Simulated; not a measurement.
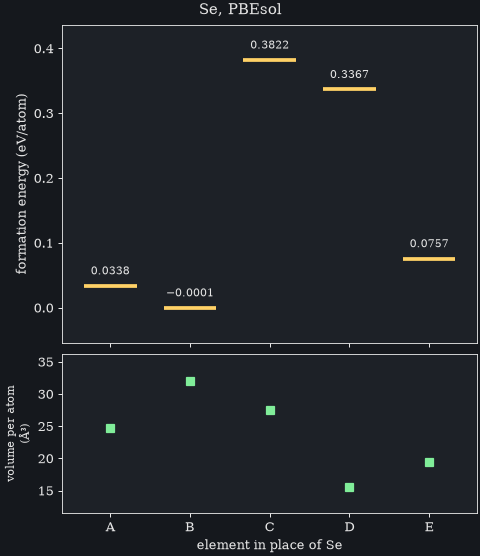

The picture above shows the formation energies of the crystals made by putting other elements on the sites of Se, with the volume per atom below, for Se, space group P3_121 (No. 152). The labels are replaced by letters. In alphabetical order the cases are: As; Br; O; S; Te.

Cell as given: a = 4.042 Å, b = 4.042 Å, c = 5.118 Å, α = 90.00°, β = 90.00°, γ = 120.00°; 3 atoms.

Computed with an electronic-structure code: elements put in turn on all sites of one element of the given relaxed cell, each crystal relaxed again keeping its symmetry; energy over elements is per atom, over the elements' standard states; plane waves with PAW datasets, Γ-centred k mesh; energies extrapolated to zero smearing. Level: PBEsol, no spin polarisation.

wave cutoff 420 eV.

Q: Which letter stands for which element in place of Se?

A: A: S (0.0338 eV/atom); B: Te (−0.0001 eV/atom); C: Br (0.3822 eV/atom); D: O (0.3367 eV/atom); E: As (0.0757 eV/atom).

Limits of the calculation: the gap is small or closes, and spin-orbit coupling could change it; no spin polarisation, a magnetic state may lie lower; odd electron count without spin.

Cost: 6 timed runs behind this (PBEsol cell relaxation; inputs of 3 atoms) took 6.3 s to 2.4 min of wall time each (median 53 s), on 1 to 4 threads of Arm Neoverse V1 or Intel Xeon Platinum 8488C (Sapphire Rapids). The hosts were shared, so the times are rough. The program was a development build.
